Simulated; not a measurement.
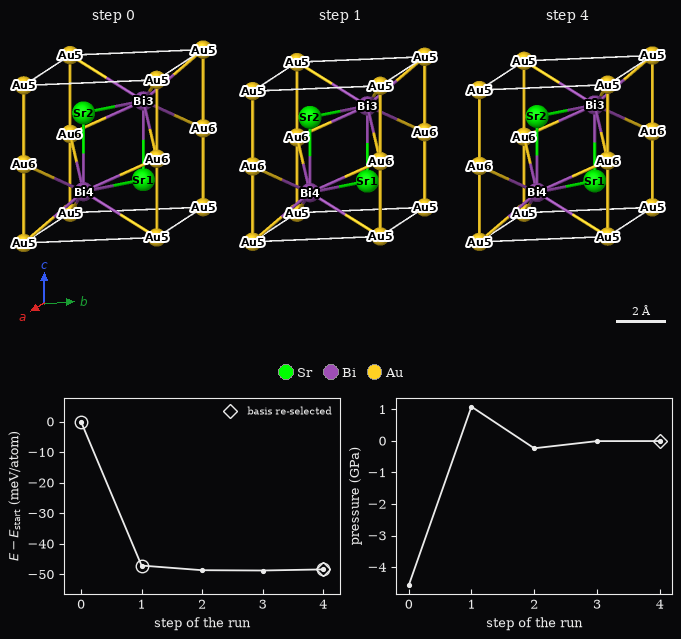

Frames of a relaxation of a crystal of SrBiAu (set up in P6_3/mmc), marked on the history of the run. A ball-and-stick model of the cell of the calculation, seen slightly off an axis.

Case: relaxed again under DFT LDA, scalar-relativistic, plane waves, PAW.

All numbers below come from DFT LDA, scalar-relativistic, plane waves, PAW.

Input
```yaml
crystal:
  lattice:
    - [5.5256041395, 0.0, 0.0]
    - [-2.7628020697, 4.785313556, 0.0]
    - [0.0, 0.0, 6.6368468798]
  atoms:
    - { symbol: Sr, position: [0.3333333333, 0.6666666667, 0.25] }
    - { symbol: Sr, position: [0.6666666667, 0.3333333333, 0.75] }
    - { symbol: Bi, position: [0.3333333333, 0.6666666667, 0.75] }
    - { symbol: Bi, position: [0.6666666667, 0.3333333333, 0.25] }
    - { symbol: Au, position: [0.0, 0.0, 0.0] }
    - { symbol: Au, position: [0.0, 0.0, 0.5] }
basis:
  ecutwfc: 420
kpoints:
  mp_grid: { grid: [9, 9, 6] }
hamiltonian:
  xc: lda
scf:
  occupations: { method: gaussian, width: 0.1 }
output:
  forces: true
  stress: true
  eigenvalues: true
relax:
  adjacent_minimum: "off"
  f_tol: 0.005
  max_steps: 50
  cell: { stress_tol: 0.05 }
```

Command:
```bash
dft run input.yaml --threads 1 --pin off --max-ram 2560MiB --backend cpu --events-out ev --progress --plain --runs-dir out
```

What happens along the run?

Answer. Over 3 accepted moves (4 points after the start) the energy falls by 48.4 meV per atom. All forces vanish by symmetry, so only the cell relaxes. The pressure goes from −4.58 to −0.01 GPa. At 1 point the geometry stayed and the basis and grid were re-selected for the new cell (energy shift of 0.4 meV per atom at most each time). The atoms keep their places relative to the cell (all moves are under 0.005 Å). The drawn cell changes as follows: a = b 5.526 → 5.328 Å (−3.6 %), c 6.637 → 6.397 Å (−3.6 %); the volume changes by −10.4 %. Among the contacts that change: Bi3–Au5 3.596 → 3.467 Å, Au5–Au6 3.318 → 3.198 Å, Sr1–Bi3 3.318 → 3.198 Å, Sr1–Bi4 3.190 → 3.076 Å. The space group stays P6_3/mmc (No. 194). Energy changes below include the shifts from bases selected anew. From step 0 to 1: volume −12.1 %, energy −47.1 meV per atom. From step 1 to 4: volume +1.9 %, energy −1.3 meV per atom.

Run time: the LDA cell relaxation behind this (6 atoms in its input) took 2.1 min of wall time on one thread of Arm Neoverse V1. The host was shared, and the program was a development build.
